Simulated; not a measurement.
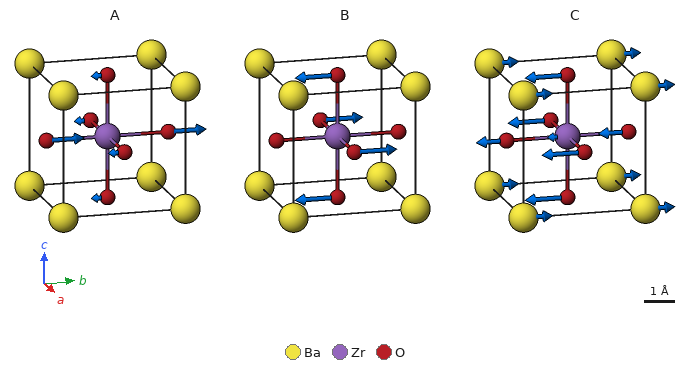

Modes of a crystal of BaZrO3, space group Pm-3m (No. 221), at the zone centre (one member of each degenerate set). The blue arrows give the relative displacements of the atoms. Style: ball-and-stick. Shown: the cell of the calculation, slightly off an axis. Only the shorter bonds are drawn.

The calculation used an electronic-structure code, DFT PBE, scalar-relativistic, plane waves, PAW.

Frequencies are those without the non-analytic (LO–TO) term.

**Give the symmetry species and the selection rules of each.**

A is T₁u, infrared-active by symmetry (472 cm⁻¹). B is T₂u, silent by symmetry (neither infrared- nor Raman-active) (186 cm⁻¹). C is T₁u, infrared-active by symmetry (86 cm⁻¹). The crystal has a centre of inversion, so no mode is both.

Cost: the PBE phonon run behind this took 59 s of wall time on 2 threads of Intel Xeon Platinum 8259CL (Skylake/Cascade Lake), with a peak memory of 1 GiB. The host was shared, so the time is rough. The program was a development build.
